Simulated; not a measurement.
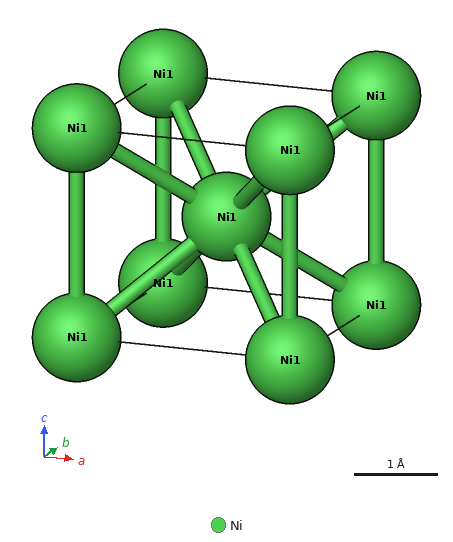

*The input geometry (ball-and-stick view of the cell 2 times as large as that of the calculation, set on its symmetry axes, seen slightly off an axis; atoms are numbered from 1 in the order of the input). An atom can appear more than once, as a periodic image.*

## Single-point calculation, with input and output: Ni

Ni (I4/mmm, 1 atom in the cell), computed with DFT PBEsol, scalar-relativistic, plane waves, PAW, spin-polarised.

The structure was made by swapping elements on the sites of another compound; it need not be a known phase. It belongs to a series of runs on one base structure; here: Cu -> Ni on all its sites. Figures and captions count atoms from 1; the log counts them from 0 in places.

The input
```yaml
crystal:
  lattice:
    - [-1.3858770668, 1.3858770668, 1.3042789961]
    - [1.3858770668, -1.3858770668, 1.3042789961]
    - [1.3858770668, 1.3858770668, -1.3042789961]
  atoms:
    - { symbol: Ni, position: [0.0, 0.0, 0.0], spin: 2.0 }
basis:
  ecutwfc: 420
kpoints:
  mp_grid: { grid: [10, 10, 10] }
hamiltonian:
  xc: pbesol
scf:
  occupations: { method: gaussian, width: 0.1 }
  lower_state_search: "off"
output:
  forces: true
  stress: true
  eigenvalues: true
  populations: true
magnetization:
  spin_polarized: true
```

Launch command:
```bash
dft run input.yaml --threads 1 --pin off --max-ram 2560MiB --backend cpu --events-out ev --progress --plain --runs-dir out
```

What the program printed
```
Engine: dft, x86_64-unknown-linux-gnu
Pseudopotentials: kind: paw
Pseudopotential: Ni, paw, valence charge 18, recommended cutoff 420 eV (normal), Ni.paw
Functional definition: PBEsol
  exchange = pbesol_x
  correlation = pbesol_c
Crystal: 1 atoms, lattice volume = 10.020 Å³
Basis set: ecut = 420 eV, 193 PW (Γ), exchange–correlation on 32×32×32 points (8 copies of the dense FFT grid, shifted against one another)
Bands: 14, of which v1, the nominal top of the filled ones, is band 9 counted from 1 (8 counted from 0)
Symmetry: 16 space group operations
Space group: I4/mmm (ITA 139), of the structure as read, at distance tolerance 2.2e-5 Å
Magnetic group: BNS 139.531 (UNI 1191), of the structure as read, at distance tolerance 2.2e-5 Å
k-points: 102 of 1000
Non-local potential: Ni, projectors of the file, l = 0: 3, l = 1: 2, l = 2: 3, l = 3: 1
PAW form: soft (Blöchl's): semilocal exchange-correlation on the pseudo side does not see the compensation charge
PAW frozen core: Ni, regenerated for the run's functional, and the local potential with it (the file was generated under x = pbe(κ = 0.804, μ = 0.2195149727645171), c = pbe(β = 0.06672455060314922))
PAW one-centre angular grid: Ni, 590 points (default); XC on 64 Gauss nodes
Initial density: superposition of atomic densities (chi_scale 0.1, normalization cell)
Starting moments: Σ|m| = 2 μB on 1 of 1 site
Initial wavefunctions: pseudopotential atomic-orbital guess
Functional: x = pbesol(κ = 0.804, μ = 0.12345679012345678), c = pbesol(β = 0.046)
iter 1 solved again at ethr=1.58e-4 eV; its pass at ethr=3.10e-3 eV (dr2=2.85e-2 eV) is discarded
SCF iter   1: F=—  HF=-5804.549926 eV  |F-HF|=—  |Δ(HF+E_count)|=         —  Δρ=1.49e-1 (↑1.49e-1 ↓1.36e-1)  dr2=2.93e-2  dr2_m=1.85e0  M=0.850 μB ∫|m|=0.950 μB  β_m=0.30  ethr=1.58e-4  ⟨swp⟩=1.0  Hψ=19253  notcnv=0
Mixer restart at iter 1: flushing history
preconditioner: auto → none  [metal: Δε(μ)=0.010 eV  Ē_g=17.885 eV  σ=0.100 eV  W_gap=0.06  n_scr=0 (ndim 8)  ℏωp=37.1 eV  f_vac=0.000  D(μ)=1.73/eV (n_scr^D=18)]
spin-set hold released at iteration 1 (the charge has settled, or the pull on large starting moments outlasts its swing): the magnetisation degrees of freedom join the quasi-Newton model from the next iteration; the mixer history was flushed
SCF iter   2: F=—  HF=-5804.676786 eV  |F-HF|=—  |Δ(HF+E_count)|=   1.27e-1  Δρ=1.15e-1 (↑9.87e-2 ↓1.15e-1)  dr2=1.55e-2  dr2_m=1.05e0  M=0.815 μB ∫|m|=0.903 μB  β_m=0.65  ethr=1.58e-4  ⟨swp⟩=2.2  Hψ=4807  notcnv=0
SCF iter   3: F=—  HF=-5805.250313 eV  |F-HF|=—  |Δ(HF+E_count)|=   5.74e-1  Δρ=1.04e-1 (↑1.04e-1 ↓7.47e-2)  dr2=1.67e0  dr2_m=2.19e-2  M=0.693 μB ∫|m|=0.763 μB  β_m=0.45  ethr=8.60e-5  ⟨swp⟩=3.5  Hψ=8178  notcnv=0  defer=20
SCF iter   4: F=—  HF=-5804.856279 eV  |F-HF|=—  |Δ(HF+E_count)|=   3.94e-1  Δρ=1.47e-2 (↑9.62e-3 ↓1.47e-2)  dr2=2.15e-3  dr2_m=1.30e-2  M=0.617 μB ∫|m|=0.694 μB  β_m=0.73  ethr=8.60e-5  ⟨swp⟩=3.0  Hψ=7886  notcnv=0  defer=126
SCF iter   5: F=—  HF=-5804.858616 eV  |F-HF|=—  |Δ(HF+E_count)|=   2.34e-3  Δρ=6.59e-3 (↑5.85e-3 ↓6.59e-3)  dr2=6.58e-5  dr2_m=3.50e-3  M=0.563 μB ∫|m|=0.631 μB  β_m=0.86  ethr=1.20e-5  ⟨swp⟩=2.2  Hψ=4491  notcnv=0  defer=121
SCF iter   6: F=—  HF=-5804.860103 eV  |F-HF|=—  |Δ(HF+E_count)|=   1.49e-3  Δρ=5.71e-3 (↑5.71e-3 ↓2.13e-3)  dr2=7.76e-4  dr2_m=1.35e-3  M=0.516 μB ∫|m|=0.576 μB  β_m=0.93  ethr=3.66e-7  ⟨swp⟩=2.3  Hψ=4469  notcnv=0  defer=121
SCF iter   7: F=—  HF=-5804.860686 eV  |F-HF|=—  |Δ(HF+E_count)|=   5.82e-4  Δρ=2.49e-3 (↑2.49e-3 ↓2.13e-3)  dr2=2.88e-5  dr2_m=4.67e-4  M=0.462 μB ∫|m|=0.515 μB  β_m=0.97  ethr=3.66e-7  ⟨swp⟩=2.1  Hψ=4651  notcnv=0  defer=121
SCF iter   8: F=—  HF=-5804.860905 eV  |F-HF|=—  |Δ(HF+E_count)|=   2.19e-4  Δρ=1.86e-3 (↑1.86e-3 ↓1.83e-3)  dr2=4.12e-6  dr2_m=3.07e-4  M=0.437 μB ∫|m|=0.489 μB  β_m=0.80  ethr=1.60e-7  ⟨swp⟩=2.0  Hψ=4078  notcnv=0  defer=121
SCF iter   9: F=—  HF=-5804.861125 eV  |F-HF|=—  |Δ(HF+E_count)|=   2.21e-4  Δρ=4.91e-4 (↑2.32e-4 ↓4.91e-4)  dr2=5.50e-6  dr2_m=1.08e-5  M=0.384 μB ∫|m|=0.430 μB  β_m=0.88  ethr=2.29e-8  ⟨swp⟩=3.2  Hψ=5544  notcnv=0  defer=121
SCF iter  10: F=—  HF=-5804.861094 eV  |F-HF|=—  |Δ(HF+E_count)|=   3.15e-5  Δρ=9.15e-4 (↑9.15e-4 ↓8.36e-4)  dr2=5.83e-7  dr2_m=6.99e-5  M=0.368 μB ∫|m|=0.412 μB  β_m=0.88  ethr=2.29e-8  ⟨swp⟩=2.0  Hψ=4525  notcnv=0  defer=121
SCF iter  11: F=—  HF=-5804.861130 eV  |F-HF|=—  |Δ(HF+E_count)|=   3.64e-5  Δρ=1.95e-4 (↑1.30e-4 ↓1.95e-4)  dr2=3.32e-7  dr2_m=2.39e-6  M=0.390 μB ∫|m|=0.437 μB  β_m=0.76  ethr=3.24e-9  ⟨swp⟩=3.2  Hψ=5569  notcnv=0  defer=121
iter 12 did not close the SCF: its close was put off for a magnetic moment that had not settled (scf_convergence_deferred on its scf_iter line)
SCF iter  12: F=-5804.861131 eV  HF=-5804.861131 eV  |F-HF|=5.82e-9  |Δ(HF+E_count)|=   1.04e-6  Δρ=2.78e-5 (↑2.09e-5 ↓2.78e-5)  dr2=4.29e-9  dr2_m=5.40e-8  M=0.387 μB ∫|m|=0.434 μB  β_m=0.88  ethr=5.56e-10  ⟨swp⟩=6.1  Hψ=14370  notcnv=0
SCF iter  13: F=-5804.861131 eV  HF=-5804.861131 eV  |F-HF|=2.05e-10  |Δ(HF+E_count)|=   2.55e-8  Δρ=3.78e-6 (↑3.78e-6 ↓3.20e-6)  dr2=3.44e-11  dr2_m=1.10e-9  M=0.387 μB ∫|m|=0.433 μB  ethr=2.38e-11  ⟨swp⟩=2.0  Hψ=9379  notcnv=0
SCF 1 converged in 13 iterations: F = -5804.861131 eV  dr2 = 3.44e-11
  greatest PAW one-centre occupation: 1.001 electrons in one spin orbital (limit 2), on the Ni atom at site 0 (counted from 0), in its partial waves of l = 1
```

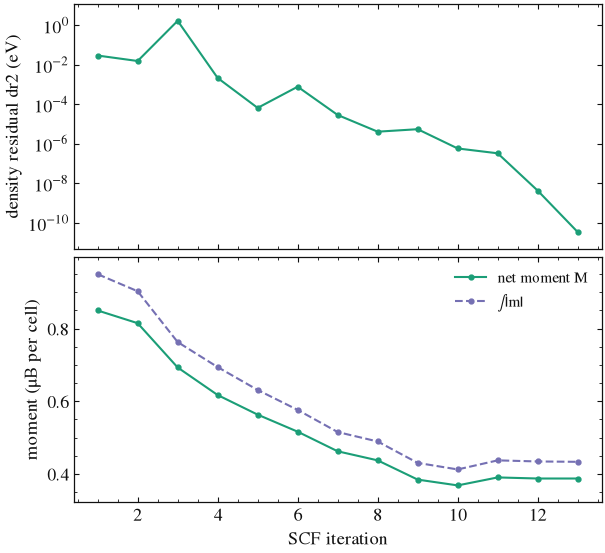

*Convergence of the self-consistent field: density residual dr2 and magnetic moment against the SCF iteration.*

The residual falls unevenly and jumps up by a factor of two or more 2 times on the way down. The net moment goes from 0.8 to 0.4 μB per cell.

```
SCF converged after 13 iterations
Magnetization: 0.3868 μB (9.1934 up, 8.8066 down)
Absolute magnetization: 0.4337 μB (∫|ρ↑−ρ↓|, with the PAW one-centre terms)
Spin contamination: 0.0025 ħ² per cell (⟨S²⟩ above its minimum at these occupations)
Per-site moments (μB) at R_I (Å): [(0.4080808308863977, 0.9711247193158795)]
Free energy (F): -5804.861131 eV
Harris-Foulkes:  -5804.861131 eV  (|F-HF|=2.05e-10)
Internal energy: -5804.853357 eV  (E = F + TS)
E sigma→0 (E₀):  -5804.857244 eV
Entropy (-TS):   -0.007774 eV (-7.774 meV/atom)
Fermi energy:    19.791235 eV
--- Per-component energies (eV) ---
  E_band       = -253.019896
  E_kinetic    = 284.413666
  E_local      = -3301.226798  (includes V_loc(G=0)·N_el)
  E_nonlocal   = 636.569341
  E_hartree    = 1380.198658
  E_xc         = -85.225400
  E_vxc        = -110.323473  (∫ρ·V_xc dr)
  E_paw        = -1594.654045  (= ΣΔE_a)
  E_vpaw       = -522.850822  (= ΣTr[D̂ρ^β])
  E_aug_tail   = 0.000515  (compensation charges beyond the density's cutoff)
  E_ewald      = -3125.126584
  E_core_change = 0.197289  (= ΣΔE_core)
  E_smearing   = -0.007774  (= −TS)
  E_closure    = 0.000000  (closes the sum)
  Σ components = -5804.861131   (vs F -5804.861131, Δ=0.00e0)
--- Forces (eV/Å), atoms counted from 1 ---
  atom   1  Ni    -0.00000000    -0.00000000     0.00000000
  max |Σ_I F_I| component: 3.08e-32 eV/Å
--- Stress (GPa, compression-positive) ---
       11.328816      -0.000000      -0.000000
       -0.000000      11.328816      -0.000000
        0.000000       0.000000       7.368574
  P = ⅓ Tr σ = 10.0087 GPa (100.087 kbar)
--- Band table (eV; the first three rows and the last of 204) ---
  k-point 0 ↑: bands = ["-83.3174", "-43.7180", "-43.6560", "-43.6560", "10.1952", "17.1376", "17.5103", "17.5103", "18.6840", "19.1770", "46.2251", "46.2251", "47.9109", "51.5195"]
  k-point 1 ↑: bands = ["-83.3124", "-43.7271", "-43.6859", "-43.6551", "10.6151", "17.1436", "17.4205", "17.7116", "18.5808", "19.1622", "43.1534", "45.9590", "47.4688", "50.5608"]
  k-point 2 ↑: bands = ["-83.2994", "-43.7639", "-43.7508", "-43.6528", "11.8006", "17.1145", "17.1897", "18.2627", "18.4283", "19.1299", "38.0373", "44.3714", "46.6833", "47.9504"]
  k-point 101 ↓: bands = ["-82.7144", "-43.4085", "-43.4085", "-43.4037", "15.3010", "15.4162", "20.1851", "20.1851", "20.3278", "29.1787", "29.1787", "31.7960", "35.6420", "36.7026"]
--- Löwdin populations: 1 site ---
  site symbol       q [e]    m [muB]
     0     Ni     17.7771     0.4021
  spilling = 0.012381 (of n_electrons = 18.000000)
```

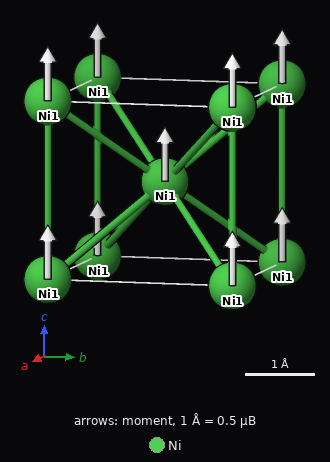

*Magnetic moments of the sites as white arrows (ball-and-stick view of the cell 2 times as large as that of the calculation, set on its symmetry axes, seen slightly off an axis; atoms are numbered from 1 in the order of the input); small moments hardly show. The run is collinear, so the axis drawn is arbitrary.*

Site moments: Ni1 (0.41 μB). They are counted near the atoms and needn't add up to the moment of the cell.

Summary

- outcome: converged
- space group (tolerance 0.01 Å): I4/mmm (139)
- electrons treated: 18
- free energy: −5804.8611 eV
- Fermi energy: 19.791 eV
- gap on the k-point mesh: none (metallic)
- net moment of the cell: 0.39 μB
- integrated absolute moment: 0.43 μB
- pressure: 10.01 GPa
- largest force (length of the vector): under 0.001 eV/Å
- hardware: 1 thread of Intel Xeon (Granite Rapids), 32 GiB of memory available, shared host
- wall time: 1.9 s
- peak memory: 0.33 GiB

Notes

The cell is under a pressure of 10.0 GPa at this level, so it is not at its volume of zero pressure.
